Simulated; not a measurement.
## Single-point calculation, with input and output: Mo

Mo (slab, 12 atoms in the cell), computed with DFT PBE, scalar-relativistic, plane waves, PAW, no spin polarisation.

The structure derives from an entry of the Crystallography Open Database. It belongs to a series of runs on one base structure; here: the slab at its places in the relaxed adsorbed structure. Figures and captions count atoms from 1; the log counts them from 0 in places.

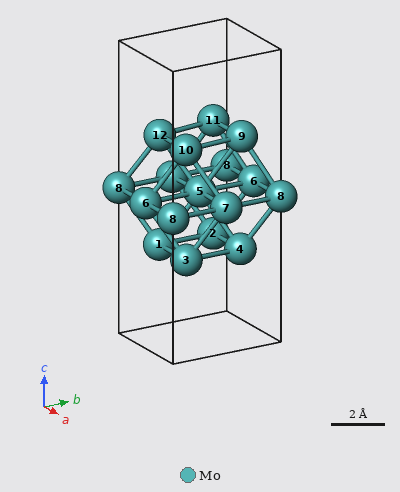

*The structure as given in the input (ball-and-stick view of the cell of the calculation, with the vacuum cut short, seen slightly off an axis; atoms are numbered from 1 in the order of the input).*

**Results in brief**

| quantity | value |
| --- | --- |
| outcome | converged |
| electrons treated | 168 |
| free energy | −59462.0066 eV |
| work function, top face | 4.74 eV |
| work function, bottom face | 4.65 eV |
| Fermi energy | 2.355 eV |
| gap on the k-point mesh | none (metallic) |
| work function (upper face) | 4.74 eV |
| largest force (length of the vector) | 0.836 eV/Å |
| hardware | 4 threads of Arm Neoverse V1, 24 GiB of memory available, shared host |
| wall time | 23 s (CPU time 86 s) |
| peak memory | 1.7 GiB |

**The input**
```yaml
crystal:
  lattice:
    - [5.4740406959, 0.0, 0.0]
    - [-1.824680232, 5.1609750621, 0.0]
    - [0.0, 0.0, 24.5472355121]
  atoms:
    - { symbol: Mo, position: [0.25, 0.25, 0.3259022791] }
    - { symbol: Mo, position: [0.25, 0.75, 0.3259022791] }
    - { symbol: Mo, position: [0.75, 0.25, 0.3259022791] }
    - { symbol: Mo, position: [0.75, 0.75, 0.3259022791] }
    - { symbol: Mo, position: [0.4979897522, 0.5023398491, 0.4136198753] }
    - { symbol: Mo, position: [0.4995656105, -0.0018296533, 0.4126953579] }
    - { symbol: Mo, position: [-0.0060207041, 0.4971750442, 0.4123593682] }
    - { symbol: Mo, position: [0.0031574187, -0.0003363732, 0.4129283294] }
    - { symbol: Mo, position: [0.7594814141, 0.7565544895, 0.5048518571] }
    - { symbol: Mo, position: [0.7473232747, 0.2470596663, 0.5005490451] }
    - { symbol: Mo, position: [0.2498216734, 0.7495555265, 0.5052302929] }
    - { symbol: Mo, position: [0.2576136003, 0.2514025378, 0.4998560242] }
basis:
  ecutwfc: 420
kpoints:
  mp_grid: { grid: [4, 4, 1] }
hamiltonian:
  xc: pbe
scf:
  occupations: { method: gaussian, width: 0.1 }
output:
  forces: true
  eigenvalues: true
  write_density: true
  volumetric_format: npy
efield:
  axis: 3
  dipole_correction: true
  ramp_width: 0.04
```

Run as:
```bash
dft run input.yaml --threads 4 --pin off --max-ram 12288MiB --backend cpu --events-out ev --progress --plain --runs-dir out
```

**Output**
```
Engine: dft, aarch64-unknown-linux-gnu
Pseudopotentials: kind: paw
Pseudopotential: Mo, paw, valence charge 14, recommended cutoff 420 eV (normal), Mo.paw
Functional definition: PBE
  parameter kappa = 0.804
  parameter beta = 0.06672455060314922
  exchange = pbe_x(kappa = kappa, mu = beta*pi^2/3)
  correlation = pbe_c(beta = beta)
Crystal: 12 atoms, lattice volume = 693.493 Å³
Basis set: ecut = 420 eV, 13559 PW (Γ), exchange–correlation on 80×80×360 points (8 copies of the dense FFT grid, shifted against one another)
Bands: 101, of which v1, the nominal top of the filled ones, is band 84 counted from 1 (83 counted from 0)
Symmetry: 1 space group operations
Space group: P1 (ITA 1), of the structure as read, at distance tolerance 8.9e-5 Å
k-points: 10 of 16 (time reversal used)
Non-local potential: Mo, projectors of the file, l = 0: 3, l = 1: 2, l = 2: 2, l = 3: 1
PAW form: soft (Blöchl's): semilocal exchange-correlation on the pseudo side does not see the compensation charge
PAW one-centre angular grid: Mo, 590 points (default); XC on 64 Gauss nodes
Initial density: superposition of atomic densities (neutral atoms: chi_scale 0, normalization atom), corrected by the library's trained network
Initial wavefunctions: pseudopotential atomic-orbital guess
Functional: x = pbe(κ = 0.804, μ = 0.2195149727645171), c = pbe(β = 0.06672455060314922)
SCF iter   1: F=—  HF=-59462.030074 eV  |F-HF|=—  |Δ(HF+E_count)|=         —  Δρ=4.76e-3  dr2=4.49e-1  ethr=1.77e-3  p=-0.011 e·Å  D=-2.87e-3 V/Å  ΔV_dip=0.07 eV  dr2_dipole=3.36e-4  V_vac-E_F(+/−)=4.91/4.84 eV  ⟨swp⟩=8.6  Hψ=4910  notcnv=0
efield: sawtooth ramp at fractional position 0.8956 (placed from the atoms, in the widest stretch of the axis that holds none; the zero of the levels goes with the place), width 0.0400; the density the first Hamiltonian is built on has a dipole p = -0.011 e·Å; the dipole correction subtracts the counter field D = -2.87e-3 V/Å, which shifts the + side's vacuum level by +0.07 eV against the − side's; the planar-averaged density in the ramp window peaks in size at 2.8e-6 e/Å³
preconditioner: auto → LDOS  [metal: Δε(μ)=0.019 eV  Ē_g=3.646 eV  σ=0.100 eV  W_gap=0.11  n_scr=108 (ndim 8)  ℏωp=12.0 eV  f_vac=0.648  D(μ)=10.48/eV (n_scr^D=62)  β→1.0]
SCF iter   2: F=—  HF=-59462.038897 eV  |F-HF|=—  |Δ(HF+E_count)|=   8.82e-3  Δρ=3.75e-3  dr2=4.70e-1  ethr=2.67e-4  p=-0.015 e·Å  D=-3.97e-3 V/Å  ΔV_dip=0.10 eV  dr2_dipole=6.76e-4  V_vac-E_F(+/−)=4.71/4.61 eV  ⟨swp⟩=2.0  Hψ=1554  notcnv=0  defer=70
SCF iter   3: F=—  HF=-59462.006612 eV  |F-HF|=—  |Δ(HF+E_count)|=   3.23e-2  Δρ=7.06e-4  dr2=1.48e-2  ethr=2.67e-4  p=-0.013 e·Å  D=-3.31e-3 V/Å  ΔV_dip=0.08 eV  dr2_dipole=7.78e-6  V_vac-E_F(+/−)=4.76/4.67 eV  ⟨swp⟩=2.0  Hψ=1307  notcnv=0  defer=70
SCF iter   4: F=—  HF=-59462.006402 eV  |F-HF|=—  |Δ(HF+E_count)|=   2.10e-4  Δρ=1.91e-4  dr2=3.66e-4  ethr=8.78e-6  p=-0.013 e·Å  D=-3.42e-3 V/Å  ΔV_dip=0.08 eV  dr2_dipole=9.68e-8  V_vac-E_F(+/−)=4.74/4.66 eV  ⟨swp⟩=2.4  Hψ=1324  notcnv=0  defer=70
SCF iter   5: F=—  HF=-59462.006387 eV  |F-HF|=—  |Δ(HF+E_count)|=   1.52e-5  Δρ=6.18e-5  dr2=3.60e-5  ethr=2.18e-7  p=-0.013 e·Å  D=-3.39e-3 V/Å  ΔV_dip=0.08 eV  dr2_dipole=1.76e-8  V_vac-E_F(+/−)=4.74/4.65 eV  ⟨swp⟩=3.2  Hψ=1677  notcnv=0  defer=70
SCF iter   6: F=—  HF=-59462.006575 eV  |F-HF|=—  |Δ(HF+E_count)|=   1.88e-4  Δρ=2.64e-5  dr2=7.91e-6  ethr=2.14e-8  p=-0.013 e·Å  D=-3.39e-3 V/Å  ΔV_dip=0.08 eV  dr2_dipole=3.53e-11  V_vac-E_F(+/−)=4.74/4.65 eV  ⟨swp⟩=2.3  Hψ=1443  notcnv=0  defer=6
SCF iter   7: F=—  HF=-59462.006579 eV  |F-HF|=—  |Δ(HF+E_count)|=   3.97e-6  Δρ=1.38e-5  dr2=2.43e-6  ethr=4.71e-9  p=-0.013 e·Å  D=-3.39e-3 V/Å  ΔV_dip=0.08 eV  dr2_dipole=4.84e-10  V_vac-E_F(+/−)=4.74/4.65 eV  ⟨swp⟩=2.1  Hψ=1296  notcnv=0  defer=6
SCF iter   8: F=—  HF=-59462.006580 eV  |F-HF|=—  |Δ(HF+E_count)|=   8.59e-7  Δρ=3.87e-6  dr2=1.32e-7  ethr=1.44e-9  p=-0.013 e·Å  D=-3.39e-3 V/Å  ΔV_dip=0.08 eV  dr2_dipole=2.79e-9  V_vac-E_F(+/−)=4.74/4.65 eV  ⟨swp⟩=2.2  Hψ=1290  notcnv=0  defer=6
SCF iter   9: F=—  HF=-59462.006580 eV  |F-HF|=—  |Δ(HF+E_count)|=   1.42e-7  Δρ=2.87e-6  dr2=1.13e-7  ethr=5.95e-11  p=-0.013 e·Å  D=-3.39e-3 V/Å  ΔV_dip=0.08 eV  dr2_dipole=3.75e-11  V_vac-E_F(+/−)=4.74/4.65 eV  ⟨swp⟩=22.1  Hψ=5245  notcnv=0
SCF iter  10: F=-59462.006580 eV  HF=-59462.006580 eV  |F-HF|=1.78e-8  |Δ(HF+E_count)|=   1.24e-8  Δρ=5.50e-7  dr2=2.34e-9  ethr=5.95e-11  p=-0.013 e·Å  D=-3.39e-3 V/Å  ΔV_dip=0.08 eV  dr2_dipole=1.30e-11  V_vac-E_F(+/−)=4.74/4.65 eV  ⟨swp⟩=4.2  Hψ=3004  notcnv=0
SCF 1 converged in 10 iterations: F = -59462.006580 eV  dr2 = 2.34e-9
  greatest PAW one-centre occupation: 0.998 electrons in one spin orbital (limit 2), on the Mo atom at site 2 (counted from 0), in its partial waves of l = 0
```

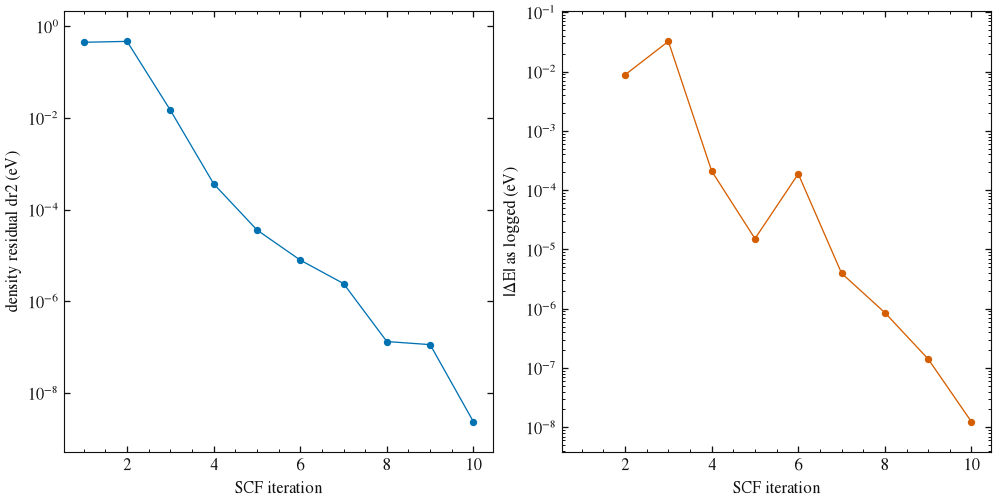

*Convergence of the self-consistent field: density residual dr2 and size of the energy change against the SCF iteration.*

The residual falls almost steadily, with no more than small rises.

```
SCF converged after 10 iterations
Free energy (F): -59462.006580 eV
Harris-Foulkes:  -59462.006580 eV  (|F-HF|=1.78e-8)
Internal energy: -59461.956103 eV  (E = F + TS)
E sigma→0 (E₀):  -59461.981342 eV
Entropy (-TS):   -0.050477 eV (-4.206 meV/atom)
Fermi energy:    2.355091 eV
Dipole field:    D = -0.003390 V/Å  (p = -0.012990 e·Å, saw-weighted, corrected)
Work function:   Φ+ = 4.7362 eV   Φ− = 4.6530 eV
Levels:          The Fermi level and band energies are counted from a zero that moves with the ramp; work functions are not
--- Per-component energies (eV) ---
  E_band       = -3768.066860
  E_kinetic    = 5272.642060
  E_local      = -213869.814932  (includes V_loc(G=0)·N_el)
  E_nonlocal   = 1722.168697
  E_hartree    = 103783.004234
  E_xc         = -2188.102914
  E_vxc        = -2729.275258  (∫ρ·V_xc dr)
  E_paw        = -38416.766577  (= ΣΔE_a)
  E_vpaw       = -1729.762102  (= ΣTr[D̂ρ^β])
  E_aug_tail   = 0.000516  (compensation charges beyond the density's cutoff)
  E_efield     = 0.000022  (sawtooth field / dipole correction)
  E_vefield    = -0.024530  (∫n·V_field dr)
  E_ewald      = 84234.912790
  E_smearing   = -0.050477  (= −TS)
  E_closure    = 0.000000  (closes the sum)
  Σ components = -59462.006580   (vs F -59462.006580, Δ=0.00e0)
--- Forces (eV/Å), atoms counted from 1 ---
  atom   1  Mo     0.02949017     0.07065562     0.04422778
  atom   2  Mo    -0.02875333    -0.08855593     0.01737786
  atom   3  Mo    -0.05904515    -0.04379318     0.02341052
  atom   4  Mo     0.00467610     0.04922292     0.06230016
  atom   5  Mo     0.08182044     0.05442082     0.11761359
  atom   6  Mo     0.07148700    -0.12278047     0.37060658
  atom   7  Mo     0.20420863     0.19380593     0.48098190
  atom   8  Mo    -0.10819212    -0.07097682     0.28467048
  atom   9  Mo    -0.15087534    -0.15477416    -0.80806717
  atom  10  Mo     0.14298791     0.06179660     0.01969693
  atom  11  Mo    -0.00308917    -0.05742163    -0.82691686
  atom  12  Mo    -0.18471626     0.10839956     0.21410580
  max |Σ_I F_I| component: 7.58e-6 eV/Å
--- Band table (eV; the first three rows and the last of 10) ---
  k-point 0: bands = ["-58.9034", "-58.7334", "-58.7303", "-58.6651", "-58.6038", "-58.5520", "-58.4856", "-58.4782", "-58.4599", "-58.4582", "-58.3854", "-58.3515", "-33.5723", "-33.5691", "-33.5469", "-33.3934", "-33.3400", "-33.3366", "-33.1309", "-33.0969", "-33.0691", "-33.0666", "-33.0454", "-33.0204", "-32.7613", "-32.6573", "-32.6457", "-32.6422", "-32.6388", "-32.6309", "-32.6013", "-32.5811", "-32.5734", "-32.5555", "-32.5173", "-32.3159", "-32.2917", "-32.2763", "-32.2448", "-32.2174", "-32.1725", "-32.1177", "-32.1123", "-32.0767", "-32.0441", "-32.0387", "-31.9960", "-31.9839", "-4.0630", "-2.7220", "-2.6413", "-2.4890", "-2.4505", "-2.4444", "-2.3889", "-2.2405", "-2.2333", "-2.2032", "-1.5061", "-1.1827", "-1.1731", "-0.8132", "-0.7550", "-0.7390", "-0.5652", "-0.5526", "-0.3715", "-0.3436", "-0.1173", "-0.1111", "0.2259", "0.9143", "1.0126", "1.1521", "1.3476", "1.3625", "1.5492", "2.1224", "2.1611", "2.5975", "2.6205", "2.6271", "3.1251", "3.5531", "3.5939", "3.6323", "3.6722", "3.6965", "3.8141", "3.8377", "3.9419", "3.9557", "4.0492", "4.0606", "4.0836", "4.2181", "4.3091", "4.3143", "4.4127", "4.4921", "4.5100"]
  k-point 1: bands = ["-58.8795", "-58.7585", "-58.7226", "-58.6747", "-58.5868", "-58.5395", "-58.4954", "-58.4729", "-58.4699", "-58.4441", "-58.3976", "-58.3673", "-33.5250", "-33.4680", "-33.4470", "-33.3487", "-33.2973", "-33.2719", "-33.1265", "-33.1046", "-33.0554", "-33.0001", "-32.9605", "-32.9313", "-32.8656", "-32.7412", "-32.7282", "-32.6958", "-32.6293", "-32.6257", "-32.5934", "-32.5578", "-32.5169", "-32.4585", "-32.4533", "-32.3876", "-32.3662", "-32.3312", "-32.3002", "-32.2480", "-32.2171", "-32.1920", "-32.1565", "-32.1414", "-32.0975", "-32.0505", "-32.0381", "-32.0304", "-3.5906", "-2.3481", "-2.3076", "-2.1980", "-2.1833", "-2.0257", "-2.0068", "-1.9915", "-1.9547", "-1.8431", "-1.2056", "-1.0657", "-0.7156", "-0.7069", "-0.5371", "-0.5054", "-0.4698", "-0.4289", "-0.4070", "-0.2978", "0.0503", "0.1948", "0.3065", "0.5203", "0.7194", "0.7547", "0.8166", "1.3157", "1.6974", "1.7373", "1.8673", "1.9494", "2.0469", "2.4326", "2.4628", "2.6801", "2.8641", "2.9310", "3.0785", "3.4506", "3.4897", "3.5207", "3.6326", "3.7848", "3.8807", "3.9191", "3.9491", "4.0170", "4.0581", "4.0975", "4.1862", "4.3331", "4.4173"]
  k-point 2: bands = ["-58.8218", "-58.8185", "-58.7049", "-58.6928", "-58.5574", "-58.5274", "-58.5109", "-58.4975", "-58.4499", "-58.4183", "-58.4108", "-58.4006", "-33.4327", "-33.4276", "-33.2725", "-33.2643", "-33.2019", "-33.1895", "-33.1444", "-33.1222", "-33.0910", "-33.0885", "-32.8821", "-32.8356", "-32.8280", "-32.7909", "-32.6495", "-32.6416", "-32.6182", "-32.5964", "-32.5683", "-32.5633", "-32.5451", "-32.5182", "-32.5129", "-32.5004", "-32.3906", "-32.3693", "-32.3560", "-32.3393", "-32.2884", "-32.2646", "-32.2568", "-32.2498", "-32.0808", "-32.0639", "-32.0499", "-32.0435", "-2.6311", "-2.6058", "-1.7720", "-1.7292", "-1.5857", "-1.5694", "-1.4757", "-1.4498", "-1.4055", "-1.3998", "-1.0775", "-1.0496", "-0.6823", "-0.6584", "-0.5111", "-0.4472", "-0.4259", "-0.3635", "-0.0911", "-0.0291", "0.0709", "0.1011", "0.2589", "0.3358", "0.9251", "0.9908", "1.1110", "1.1352", "1.1454", "1.2792", "1.3182", "1.4492", "1.6547", "1.6932", "1.7233", "1.8174", "2.6512", "2.6913", "2.7194", "2.8025", "2.8603", "2.9473", "3.1367", "3.2316", "3.4629", "3.5568", "3.6804", "3.7060", "3.8312", "3.9369", "3.9936", "4.0674", "4.0949"]
  k-point 9: bands = ["-58.7873", "-58.7833", "-58.7393", "-58.7267", "-58.5141", "-58.4992", "-58.4843", "-58.4678", "-58.4601", "-58.4584", "-58.4498", "-58.4442", "-33.2807", "-33.2754", "-33.2150", "-33.2106", "-33.1535", "-33.1512", "-32.9772", "-32.9664", "-32.9439", "-32.8938", "-32.8497", "-32.8467", "-32.6618", "-32.6569", "-32.6464", "-32.6381", "-32.6342", "-32.6211", "-32.6090", "-32.5939", "-32.5666", "-32.5502", "-32.5383", "-32.5359", "-32.5293", "-32.4814", "-32.4185", "-32.4008", "-32.3591", "-32.3577", "-32.3129", "-32.3066", "-32.2789", "-32.2659", "-32.2269", "-32.2183", "-2.1683", "-2.1670", "-1.5425", "-1.5254", "-1.2926", "-1.2559", "-1.0912", "-1.0758", "-0.8835", "-0.8478", "-0.6260", "-0.5802", "-0.4584", "-0.4347", "-0.2080", "-0.1970", "-0.1847", "-0.1650", "0.1317", "0.1407", "0.4033", "0.4307", "0.9724", "0.9997", "1.0609", "1.1038", "1.1154", "1.1478", "1.2989", "1.3308", "1.5762", "1.5856", "1.5958", "1.6289", "1.6428", "1.6601", "1.7564", "1.7705", "2.0641", "2.0803", "2.6613", "2.6776", "2.8213", "2.8547", "2.9340", "3.0141", "3.0899", "3.0945", "3.3475", "3.3674", "3.3725", "3.4366", "3.5293"]
```

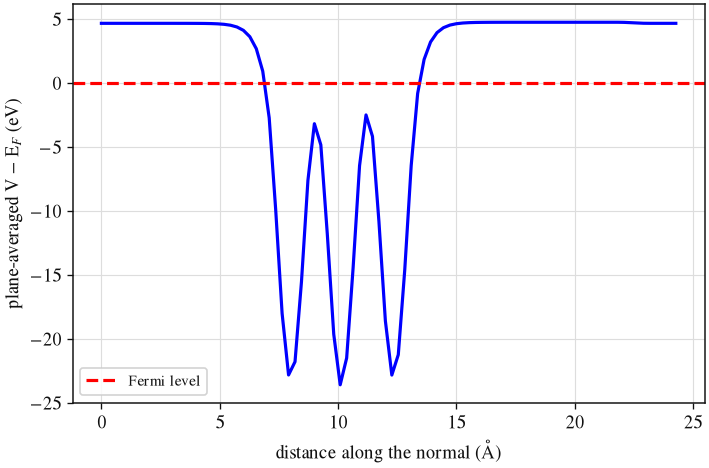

*Plane average of the electrostatic potential energy of an electron across the cell, from the Fermi level.*

The vacuum level lies 4.74 eV above the Fermi level on the upper side and 4.65 eV on the lower.

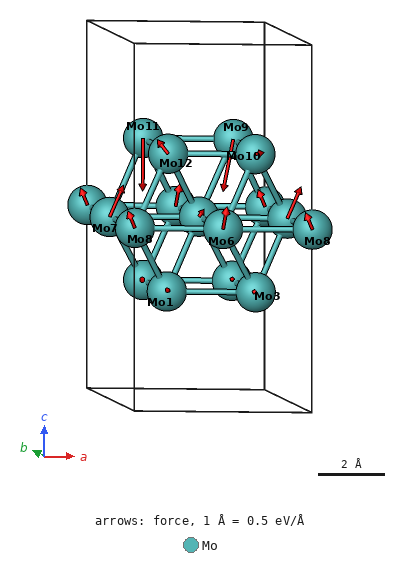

*Forces on the atoms as red arrows (ball-and-stick view of the cell of the calculation, with the vacuum cut short, seen slightly off an axis; atoms are numbered from 1 in the order of the input).*

The largest act on Mo9 (0.84 eV/Å); Mo11 (0.83 eV/Å); Mo7 (0.56 eV/Å); Mo6 (0.40 eV/Å), among others. The geometry is not a stationary point of this energy.

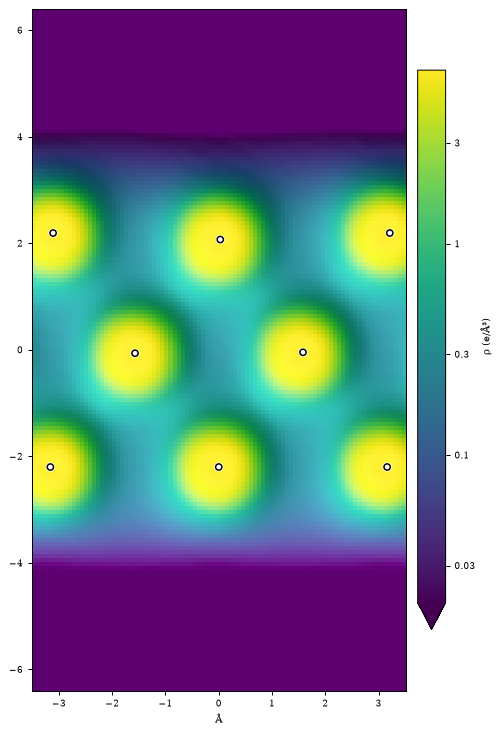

*Valence electron density on the (11̄0) plane of the calculation cell, a cut from vacuum to vacuum. Circles mark the nuclei in the plane (Mo).*

The section cuts through Mo sites. Mo–Mo (2.63 Å): the density is about 0.46 e/Å³ at the midpoint. Mo–Mo (2.67 Å): ρ is about 0.43 e/Å³ halfway. Mo–Mo (2.73 Å): ρ is about 0.39 e/Å³ halfway. Mo–Mo (2.77 Å): ρ is about 0.36 e/Å³ halfway. The density dies away to nearly zero in the vacuum. The fields are those of the smooth PAW valence density.
